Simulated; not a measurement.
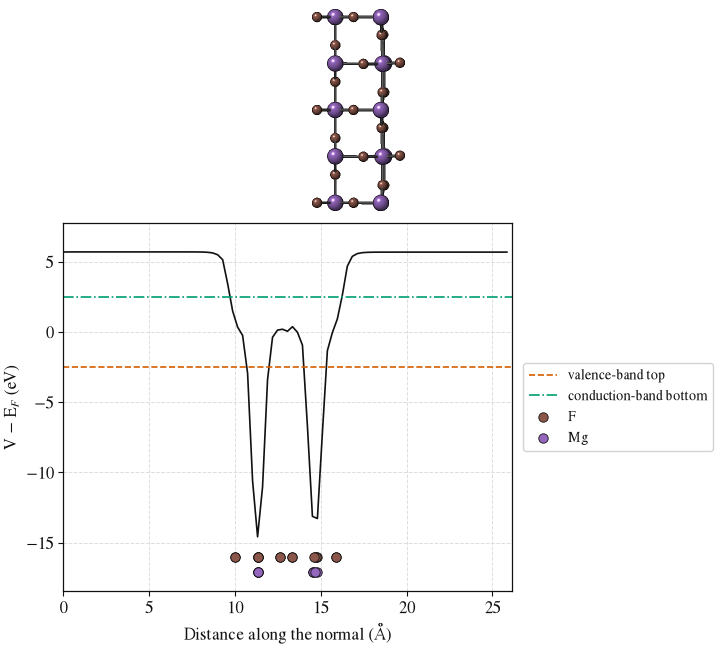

Plane-averaged electrostatic potential energy of an electron across the slab; circles at the bottom mark the heights of the atoms. The structure is drawn too.

System: a (110) slab cut from MgF2 (P4_2/mnm), ended by F planes, 24 atoms in the cell, the slab at its places in the relaxed adsorbed structure.

Level of theory: DFT PBE+D3(BJ), scalar-relativistic, plane waves, PAW, no spin polarisation, 3×3×1 k mesh, 420 eV cutoff, Gaussian smearing of 0.05 eV.

> What are the ionisation potential and the electron affinity of the slab?

From the vacuum level at the right face the ionisation potential is 8.20 eV and the electron affinity 3.16 eV; the left face gives the same. The slab's gap, their difference before rounding, is 5.03 eV. The two vacuum levels nearly agree, so the slab has next to no dipole along its normal.

> How thick are slab and vacuum?

The outermost atoms are 5.9 Å apart, which leaves 20.2 Å of vacuum in a cell 26.1 Å high.

The atoms aren't at rest in this cell (largest force 1.6 eV/Å), so the relaxed material can differ.

The PBE+D3(BJ) single point behind this (24 atoms in its input) needed 27 s of wall time on 4 threads of Arm Neoverse V1, with a peak memory of 2.5 GiB. Command: `dft run input.yaml --threads 4 --pin off --max-ram 10240MiB --backend cpu --events-out ev --progress --plain --runs-dir out`. The host was shared, and the program was a development build.
